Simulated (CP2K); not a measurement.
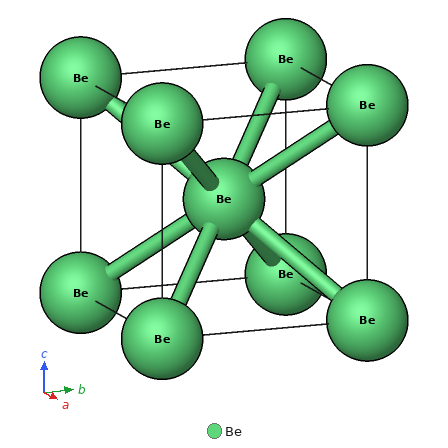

System: Be, space group Im-3m (No. 229). The picture shows the conventional cell.

The given structure:
```cif
data_structure
_symmetry_space_group_name_H-M 'P 1'
_symmetry_Int_Tables_number 1
_cell_length_a 2.1705
_cell_length_b 2.1705
_cell_length_c 2.1705
_cell_angle_alpha 109.471
_cell_angle_beta 109.471
_cell_angle_gamma 109.471
_cell_volume 7.87
loop_
_atom_site_label
_atom_site_type_symbol
_atom_site_fract_x
_atom_site_fract_y
_atom_site_fract_z
_atom_site_occupancy
Be1 Be 0.00000 0.00000 0.00000 1
```

Computed with CP2K 2026.2: DFT in Gaussian orbitals with a plane-wave density, no spin polarisation; energies at scaled volumes of the given cell, shape and fractions fixed, counted from the fit's minimum, third-order Birch-Murnaghan fit. Level: PBE.

k mesh 15×15×15; occupations Fermi–Dirac; smearing width 0.05 eV; potentials GTH PBE with UZH TZVP basis; density cutoff 11560 eV; program settings ngrids 5, basis sets Be TZVP-MOLOPT-PBE-GTH-q4, cutoff ry 850 Ry, rel cutoff ry 60 Ry.

Describe the result: the energy and pressure against volume. The volume takes the values 7.3989, 7.5563, 7.7137, 7.8712, 8.0286, 8.1860, 8.3434 Å³/atom.

A third-order Birch–Murnaghan fit gives V0 = 7.87 Å³/atom, B0 = 119 GPa and B′ = 4.7. The energy is 11.99 meV/atom at volume 7.3989 Å³/atom and 9.33 meV/atom at 8.3434 Å³/atom; the lowest computed point is at volume 7.8712 Å³/atom (−0.01 meV/atom). The pressure falls from 8.53 GPa at volume 7.3989 Å³/atom to −5.99 GPa at 8.3434 Å³/atom, and changes sign near 7.87 Å³/atom.

| volume (Å³/atom) | energy (meV/atom) | pressure (GPa) |
| --- | --- | --- |
| 7.3989 | 11.99 | 8.53 |
| 7.5563 | 5.16 | 5.42 |
| 7.7137 | 1.25 | 2.59 |
| 7.8712 | −0.01 | 0.04 |
| 8.0286 | 1.09 | −2.24 |
| 8.1860 | 4.29 | −4.23 |
| 8.3434 | 9.33 | −5.99 |

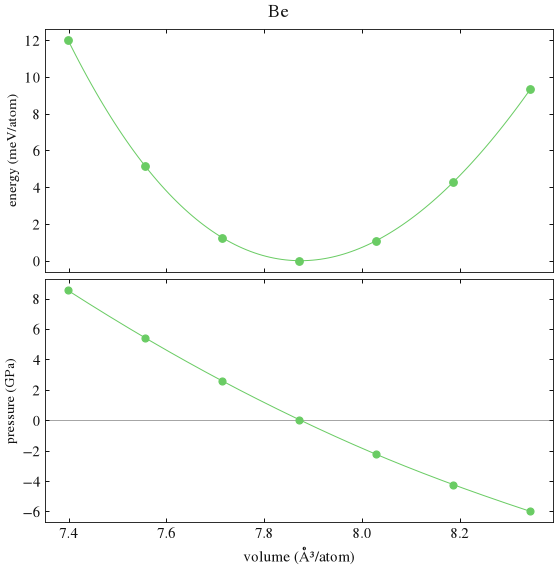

Cost: the PBE equation of state behind this took 2.9 min on one thread of Arm Neoverse V2. The host was shared with other jobs, which can slow a run.
